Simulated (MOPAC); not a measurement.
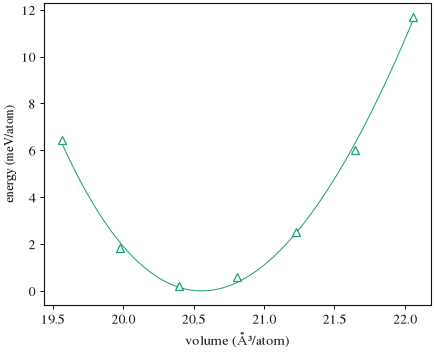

The picture above shows the energy against volume.

Computed with MOPAC 23.2.5: tight-binding or semiempirical theory, no spin polarisation; energies at scaled volumes of the given cell, shape and fractions fixed, counted from the fit's minimum, third-order Birch-Murnaghan fit. Level: PM7.

For which of these solids was it computed?
A. LiBr, Fm-3m (No. 225)
B. BeTe, F-43m (No. 216)
C. AgI, P6_3mc (No. 186)

A, LiBr: energy from 0.19 meV/atom to 11.70 meV/atom, V0 20.56 Å³/atom, B0 38.5 GPa. The others give: BeTe, energy from 0 meV/atom to 123 meV/atom, V0 22.01 Å³/atom, B0 177 GPa; AgI, energy from 0.24 meV/atom to 26.86 meV/atom, V0 34.11 Å³/atom, B0 67.3 GPa.

For AgI, limits of the calculation: gamma point supercell; the atomic fractions, and in a volume scan the shape, are frozen while scaling, which makes layered, chain and framework solids too stiff.

For BeTe, limits of the calculation: gamma point supercell.

For LiBr, limits of the calculation: gamma point supercell.

Run times: 24 timed runs behind this needed 1.6 s to 3.4 min of wall time each (median 7.9 s), on one thread of Arm Neoverse N1 or Arm Neoverse V2. Launch command of the longest: `mopac AgI.mop`. The hosts were shared with other jobs, which can slow a run.
